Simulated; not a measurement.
System: AlP (space group F-43m).

Calculation: plane-wave DFT, no spin polarisation; energies at scaled volumes of the given cell, shape and fractions fixed, counted from the fit's minimum, third-order Birch-Murnaghan fit. All runs: no spin polarisation.

k mesh 8×8×8; occupations Fermi–Dirac; smearing width 0.05 eV; potentials built-in PAW.

Settings that differ: r2SCAN: density cutoff 2000 eV, wave cutoff 500 eV; PBEsol: density cutoff 1680 eV, wave cutoff 420 eV.

Predict the pressure against volume, with one curve for each functional. The cases: r2SCAN; PBEsol.

The fitted equilibrium volumes, smallest first, are PBEsol 20.464, r2SCAN 20.556 Å³/atom. The fitted bulk moduli, smallest first, are PBEsol 86.9, r2SCAN 90.5 GPa. For r2SCAN, the pressure falls from 8.15 GPa at volume 19.03 Å³/atom to −3.57 GPa at 21.46 Å³/atom, and changes sign near 20.56 Å³/atom. For PBEsol, the pressure falls from 7.32 GPa at volume 19.03 Å³/atom to −3.75 GPa at 21.46 Å³/atom, and changes sign near 20.47 Å³/atom.

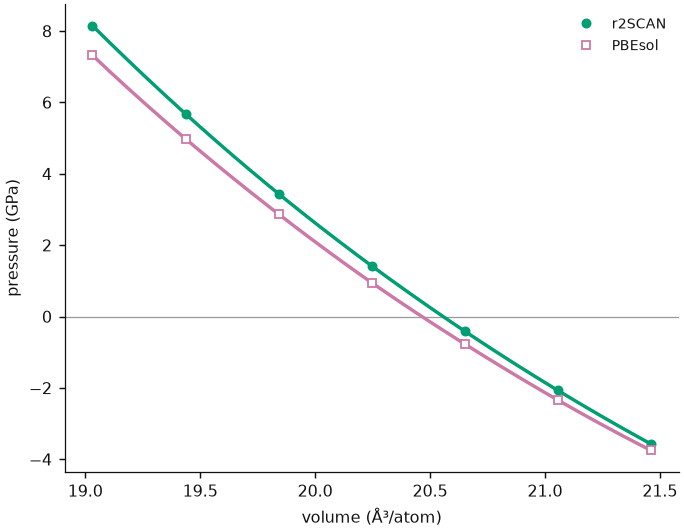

Wall times with 2 atoms in the input: PBEsol single point (7 runs), 1 to 1.5 s each; r2SCAN single point (7 runs), 2 to 2.7 s each; PBEsol equation of state, 8.4 s; r2SCAN equation of state, 16 s. They ran on 2 threads of AMD EPYC 7R43 (Zen 3). This isn't a like-for-like benchmark. The hosts were shared, so the times are rough. The program was a development build.
